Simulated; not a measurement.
# CdTe: one change and its effect

System: CdTe (Cm, 2 atoms in the cell).
Method of the first run: DFT r2SCAN, scalar-relativistic, plane waves, PAW, no spin polarisation.

The structure derives from an entry of the Crystallography Open Database. Text and figures count atoms from 1; the logs count them from 0 in places.

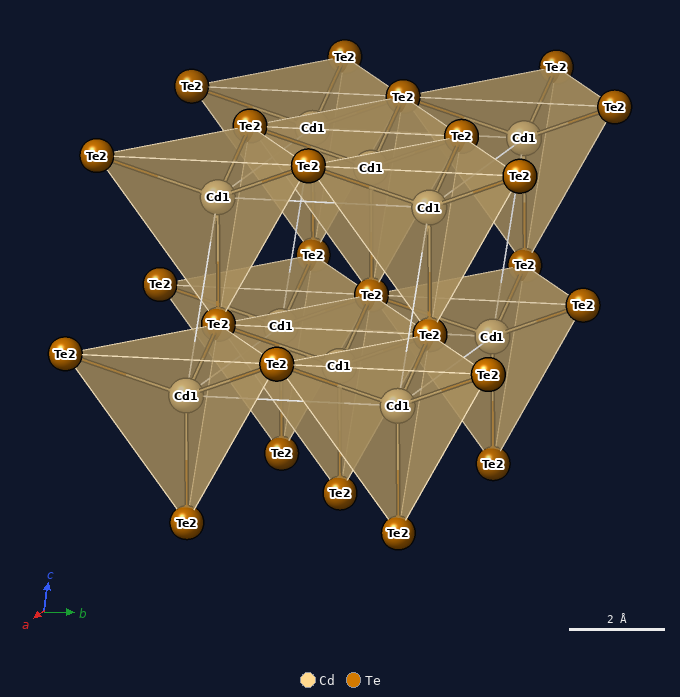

Figure 1. The input geometry (polyhedral view of the cell 2 times as large as that of the calculation, set on its symmetry axes, seen slightly off an axis; polyhedra are completed across the faces of the cell; atoms are numbered from 1 in the order of the input). An atom can appear more than once, as a periodic image.

### The input, the first run
```yaml
crystal:
  lattice:
    - [0.0, 3.2778966239, 3.2778966239]
    - [3.2778966239, 0.0, 3.2778966239]
    - [3.2778966239, 3.2778966239, 0.0]
  atoms:
    - { symbol: Cd, position: [0.0, 0.0, 0.0] }
    - { symbol: Te, position: [0.75, 0.75, 0.7284280329] }
basis:
  ecutwfc: 500
kpoints:
  mp_grid: { grid: [8, 8, 8] }
hamiltonian:
  xc: r2scan
scf:
  occupations: { method: gaussian, width: 0.05 }
output:
  forces: true
  stress: true
  eigenvalues: true
```

Launched with:
```bash
dft run input.yaml --threads 1 --pin off --max-ram 2560MiB --backend cpu --events-out ev --progress --plain --runs-dir out
```

Hardware: 1 thread of Intel Xeon @ 2.50GHz (Skylake/Cascade Lake), 189 GiB of memory available, shared host.

### Output, shortened to warnings, some set-up lines, iterations and results (the first run)
```
Basis set: ecut = 500 eV, 1807 PW (Γ), exchange–correlation on 144×144×144 points (64 copies of the dense FFT grid, shifted against one another)
Symmetry: 2 space group operations
k-points: 150 of 512 (time reversal used)
Initial density: superposition of atomic densities (neutral atoms: chi_scale 0, normalization atom), corrected by the library's trained network
[...]
SCF iter   1: F=—  HF=-15264.113225 eV  |F-HF|=—  |Δ(HF+E_count)|=         —  Δρ=4.38e-3  dr2=8.42e-3  dr2_τ=1.07e-2  ethr=1.77e-3  ⟨swp⟩=6.0  Hψ=15754  notcnv=0
SCF iter   2: F=—  HF=-15264.118937 eV  |F-HF|=—  |Δ(HF+E_count)|=   5.71e-3  Δρ=2.22e-3  dr2=1.48e-3  dr2_τ=3.32e-4  ethr=2.34e-5  ⟨swp⟩=2.9  Hψ=7844  notcnv=0
SCF iter   3: F=—  HF=-15264.119538 eV  |F-HF|=—  |Δ(HF+E_count)|=   6.01e-4  Δρ=1.02e-3  dr2=3.56e-4  dr2_τ=4.31e-5  ethr=4.10e-6  ⟨swp⟩=2.0  Hψ=4492  notcnv=0
SCF iter   4: F=—  HF=-15264.119715 eV  |F-HF|=—  |Δ(HF+E_count)|=   1.77e-4  Δρ=9.88e-5  dr2=5.61e-6  dr2_τ=4.30e-7  ethr=9.88e-7  ⟨swp⟩=2.0  Hψ=6000  notcnv=0
SCF iter   5: F=—  HF=-15264.119682 eV  |F-HF|=—  |Δ(HF+E_count)|=   3.36e-5  Δρ=2.65e-5  dr2=2.23e-7  dr2_τ=1.85e-8  ethr=1.56e-8  ⟨swp⟩=2.3  Hψ=5761  notcnv=0
SCF iter   6: F=-15264.119682 eV  HF=-15264.119682 eV  |F-HF|=5.38e-9  |Δ(HF+E_count)|=   2.01e-7  Δρ=5.88e-6  dr2=8.72e-9  dr2_τ=1.16e-9  ethr=2.78e-10  ⟨swp⟩=6.9  Hψ=14280  …
SCF 1 converged in 6 iterations: F = -15264.119682 eV  dr2 = 8.72e-9
SCF converged after 6 iterations
Free energy (F): -15264.119682 eV
Harris-Foulkes:  -15264.119682 eV  (|F-HF|=5.38e-9)
Internal energy: -15264.119682 eV  (E = F + TS)
E sigma→0 (E₀):  -15264.119682 eV
Fermi energy:    7.349175 eV
--- Per-component energies (eV) ---
  E_band       = -841.562008
  E_kinetic    = 685.312858
  E_local      = -5498.972453  (includes V_loc(G=0)·N_el)
  E_nonlocal   = -275.684165
  E_hartree    = 2767.171538
  E_xc         = -283.244170
  E_vxc        = -357.317853  (∫ρ·V_xc dr)
  E_paw        = -8792.998013  (= ΣΔE_a)
  E_vpaw       = -953.471260  (= ΣTr[D̂ρ^β])
  E_aug_tail   = -0.000033  (compensation charges beyond the density's cutoff)
  E_vtau       = 24.228060  (kinetic-family band-sum trace: ∫τ·v_τ [+ j·A + Jᵃ·Aᵃ] dr)
  E_ewald      = -3865.425329
  E_core_change = -0.279915  (= ΣΔE_core)
  E_smearing   = -0.000000  (= −TS)
  E_closure    = -0.000000  (closes the sum)
  Σ components = -15264.119682   (vs F -15264.119682, Δ=0.00e0)
--- Forces (eV/Å), atoms counted from 1 ---
  atom   1  Cd    -0.29244756    -0.29244756     0.06902582
  atom   2  Te     0.29245842     0.29245842    -0.06902674
  max |Σ_I F_I| component: 1.09e-5 eV/Å
--- Stress (GPa, compression-positive) ---
        0.148936       0.175398      -0.868537
        0.175398       0.148936      -0.868537
       -0.868537      -0.868537       0.223539
  P = ⅓ Tr σ = 0.1738 GPa (1.738 kbar)
```

The second run used a changed input.

### The two runs side by side

| quantity | the first run | the second run |
| --- | --- | --- |
| outcome | converged | converged |
| free energy per atom (eV) | −7632.0598 | −7632.0676 |
| gap on the mesh (eV) | 1.11 | 1.13 |
| pressure (GPa) | 0.17 | 0.07 |
| largest force (eV/Å) | 0.419 | 0.206 |
| SCF iterations | 6 | 6 |
| irreducible k-points | 150 | 150 |
| plane waves at Γ | 1807 | 1807 |
| wall time (shared host) | 78 s | 75 s |

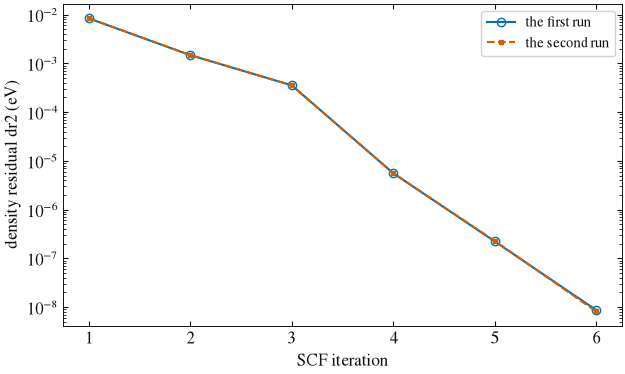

Figure 2. Convergence of the two runs: density residual dr2 against the SCF iteration. The first run takes 6 iterations in all, and the second run takes 6.

What was changed in the input?

The change (lines with − go, lines with + come):
```diff
-    - { symbol: Te, position: [0.75, 0.75, 0.7284280329] }
+    - { symbol: Te, position: [0.75, 0.75, 0.7392140165] }
```

With the same functional and potentials, the second run lies 7.7 meV per atom lower. The largest force goes from 0.419 to 0.206 eV/Å. The number of SCF iterations is the same.

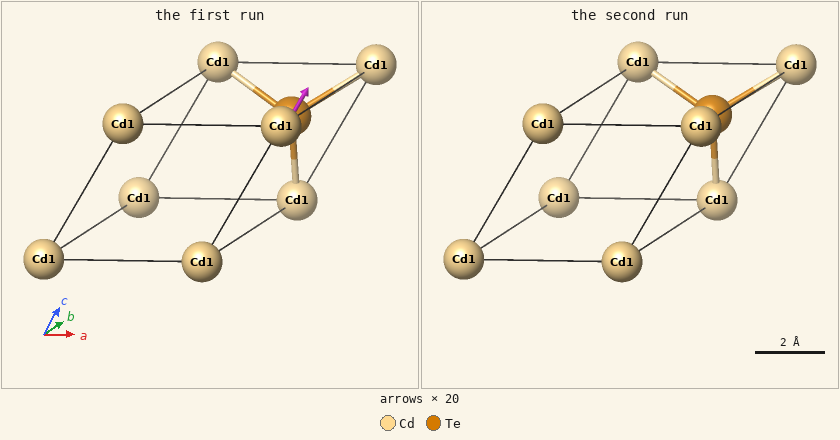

Figure 3. The two input geometries at one scale (ball-and-stick view of the cell of the calculation, seen at an oblique angle). The pink arrows on the first give the shifts of the atoms relative to the cell, magnified 20 times. The atom that moves furthest is the Te atom (0.050 Å). Cd stays in place. The cell doesn't change. Among the contacts that change: Cd–Te 2.921 → 2.880 Å, Cd–Te 2.758 → 2.798 Å.

### Output, shortened to warnings, some set-up lines, iterations and results (the second run)
```
Basis set: ecut = 500 eV, 1807 PW (Γ), exchange–correlation on 144×144×144 points (64 copies of the dense FFT grid, shifted against one another)
Symmetry: 2 space group operations
k-points: 150 of 512 (time reversal used)
Initial density: superposition of atomic densities (neutral atoms: chi_scale 0, normalization atom), corrected by the library's trained network
[...]
SCF iter   1: F=—  HF=-15264.128723 eV  |F-HF|=—  |Δ(HF+E_count)|=         —  Δρ=4.38e-3  dr2=8.45e-3  dr2_τ=1.07e-2  ethr=1.77e-3  ⟨swp⟩=6.0  Hψ=15728  notcnv=0
SCF iter   2: F=—  HF=-15264.134370 eV  |F-HF|=—  |Δ(HF+E_count)|=   5.65e-3  Δρ=2.22e-3  dr2=1.49e-3  dr2_τ=3.31e-4  ethr=2.35e-5  ⟨swp⟩=2.8  Hψ=7718  notcnv=0
SCF iter   3: F=—  HF=-15264.134968 eV  |F-HF|=—  |Δ(HF+E_count)|=   5.97e-4  Δρ=1.02e-3  dr2=3.55e-4  dr2_τ=4.38e-5  ethr=4.14e-6  ⟨swp⟩=2.0  Hψ=4493  notcnv=0
SCF iter   4: F=—  HF=-15264.135148 eV  |F-HF|=—  |Δ(HF+E_count)|=   1.81e-4  Δρ=9.86e-5  dr2=5.61e-6  dr2_τ=3.80e-7  ethr=9.87e-7  ⟨swp⟩=2.0  Hψ=6000  notcnv=0
SCF iter   5: F=—  HF=-15264.135118 eV  |F-HF|=—  |Δ(HF+E_count)|=   3.02e-5  Δρ=2.69e-5  dr2=2.29e-7  dr2_τ=1.90e-8  ethr=1.56e-8  ⟨swp⟩=2.2  Hψ=5784  notcnv=0
SCF iter   6: F=-15264.135118 eV  HF=-15264.135118 eV  |F-HF|=5.72e-9  |Δ(HF+E_count)|=   2.03e-7  Δρ=5.74e-6  dr2=8.17e-9  dr2_τ=1.05e-9  ethr=2.78e-10  ⟨swp⟩=6.8  Hψ=14397  …
SCF 1 converged in 6 iterations: F = -15264.135118 eV  dr2 = 8.17e-9
SCF converged after 6 iterations
Free energy (F): -15264.135118 eV
Harris-Foulkes:  -15264.135118 eV  (|F-HF|=5.72e-9)
Internal energy: -15264.135118 eV  (E = F + TS)
E sigma→0 (E₀):  -15264.135118 eV
Fermi energy:    7.331763 eV
--- Per-component energies (eV) ---
  E_band       = -841.406645
  E_kinetic    = 685.273588
  E_local      = -5497.075493  (includes V_loc(G=0)·N_el)
  E_nonlocal   = -275.679553
  E_hartree    = 2766.313111
  E_xc         = -283.227524
  E_vxc        = -357.291216  (∫ρ·V_xc dr)
  E_paw        = -8793.005530  (= ΣΔE_a)
  E_vpaw       = -953.484567  (= ΣTr[D̂ρ^β])
  E_aug_tail   = -0.000032  (compensation charges beyond the density's cutoff)
  E_vtau       = 24.224761  (kinetic-family band-sum trace: ∫τ·v_τ [+ j·A + Jᵃ·Aᵃ] dr)
  E_ewald      = -3866.453769
  E_core_change = -0.279915  (= ΣΔE_core)
  E_smearing   = -0.000000  (= −TS)
  E_closure    = -0.000000  (closes the sum)
  Σ components = -15264.135118   (vs F -15264.135118, Δ=0.00e0)
--- Forces (eV/Å), atoms counted from 1 ---
  atom   1  Cd    -0.14484593    -0.14484593     0.01719555
  atom   2  Te     0.14485182     0.14485182    -0.01719606
  max |Σ_I F_I| component: 5.90e-6 eV/Å
--- Stress (GPa, compression-positive) ---
        0.062995       0.043945      -0.429593
        0.043945       0.062995      -0.429593
       -0.429593      -0.429593       0.081329
  P = ⅓ Tr σ = 0.0691 GPa (0.691 kbar)
```
